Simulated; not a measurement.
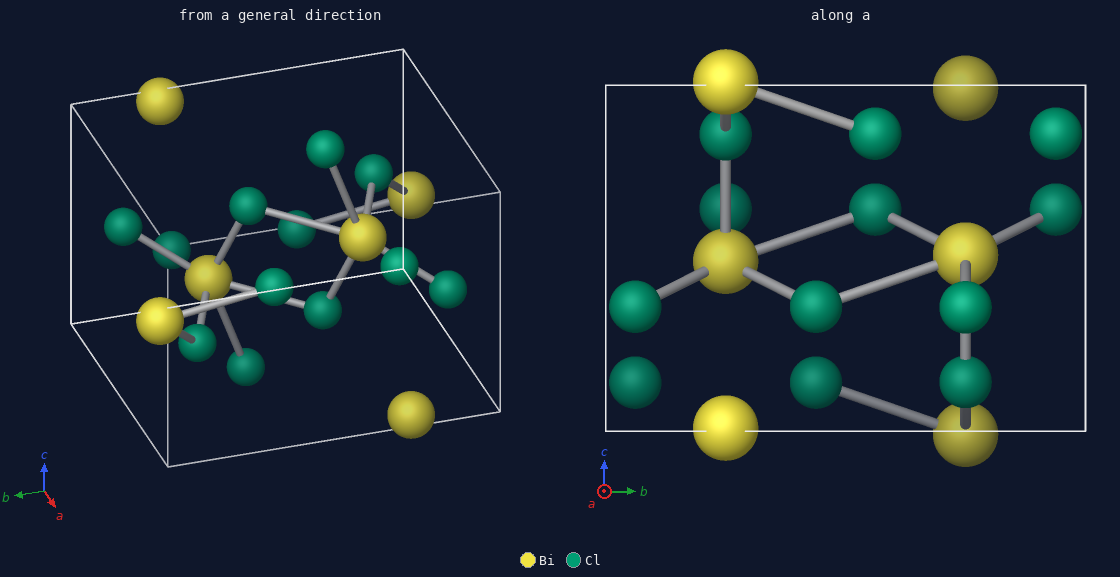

Ball-and-stick drawing of the structure, looking from a general direction and along the a axis. The frame is the conventional unit cell; atoms at its boundary are shown with their periodic copies.

The cell is given by a = 7.71 Å, b = 8.87 Å, c = 6.40 Å, α = 90.00°, β = 90.00°, γ = 90.00°.

Question: What is the formula unit?

Answer: BiCl₃. The cell holds 4 Bi, 12 Cl, counting shared atoms by their share.

Question: Space group?

Answer: Pnma (No. 62), with Bi on 4c, Cl on 8d and Cl on 4c.

Question: How is Cl coordinated?

Answer: Two Bi in a bent arrangement at about 2.5 to 3.1 Å.

Question: What is the topology of the bonding, in broad terms?

Answer: The bonds build a three-dimensional framework.

Starting structure: a structure listed in the Materials Project. Earlier steps of the study may have refined or changed the cell and positions. It was the input of a calculation with the program.

Time and hardware: the run behind this (16 atoms in its input) took 36 s of wall time on one thread of Intel Xeon Platinum 8559C (Emerald Rapids). The host was shared, so the time is rough. The program was a development build.
